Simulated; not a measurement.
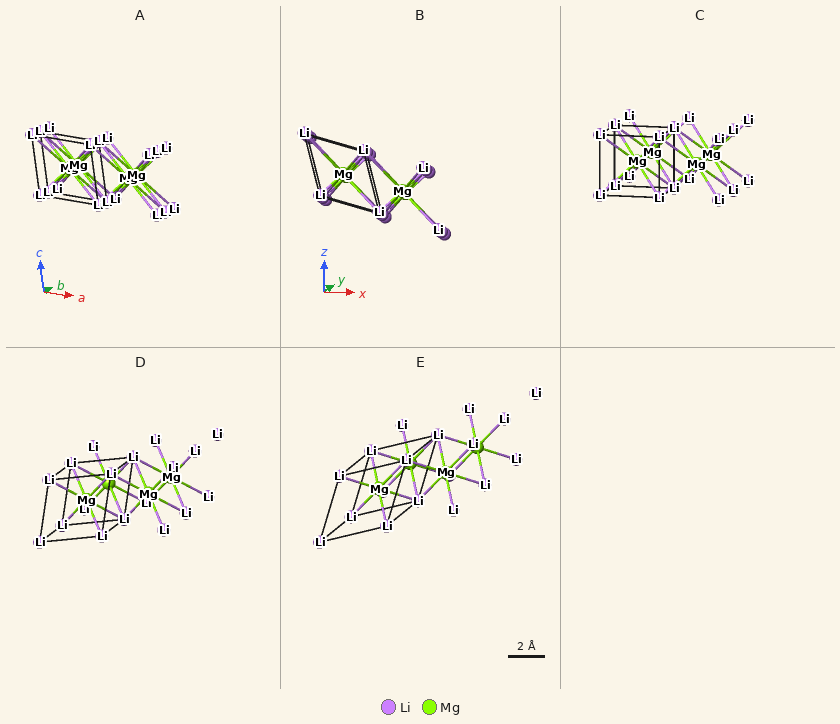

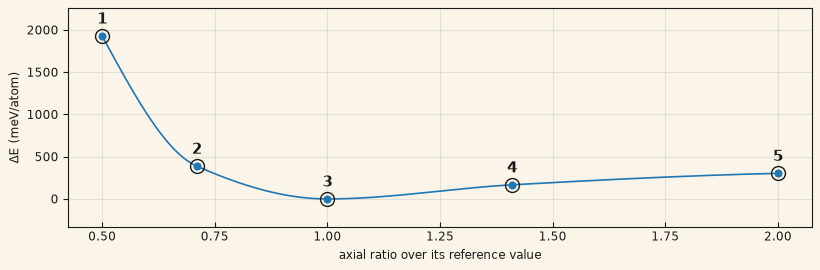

A scan of a crystal of LiMg (Pm-3m): the ratio of the cell's length along [111] to its lengths across, counted as 1 for the reference, is changed at fixed volume (a trigonal path), with the atoms kept at their fractional coordinates. x, y and z are the Cartesian axes of the input. The frames are shuffled; the numbered points of the plot belong to them. The picture is a ball-and-stick view of the cell of the calculation, repeated 2 × 2 × 1 with one cell outlined, seen slightly off an axis.

The calculation used an electronic-structure code, DFT PBEsol, scalar-relativistic, plane waves, PAW. (plane-wave cutoff 420 eV; k-point mesh 16 × 16 × 16; occupations gaussian; smearing width 0.15 eV; no spin polarisation). Energies (free energies at the smearing named) are counted from the cell as listed in its source, which wasn't relaxed.

**Which frame belongs to which numbered point?**

Point 1 is frame B (the relative ratio 0.50, 1929 meV/atom); 2 is frame A (the relative ratio 0.71, 388 meV/atom); 3 is frame C (the relative ratio 1.00, 0 meV/atom); 4 is frame D (the relative ratio 1.41, 167 meV/atom); 5 is frame E (the relative ratio 2.00, 303 meV/atom). The lowest computed point lies at the relative ratio 1.00 (0 meV/atom). The distortion takes the space group from Pm-3m to R-3m, except for Fm-3m at 2.00. At the relative ratio 2.00 the cell of the drawing goes a 3.415 → 3.834 Å, b 3.415 → 3.834 Å, c 3.415 → 3.834 Å, α 90.0° → 60.0°, β 90.0° → 60.0°, γ 90.0° → 60.0°.

Time and hardware: 5 of the runs behind this (PBEsol single point; inputs of 2 atoms) took 2.8 to 9.4 s of wall time each (median 7.2 s), on one thread (processor not recorded). The program was a development build.
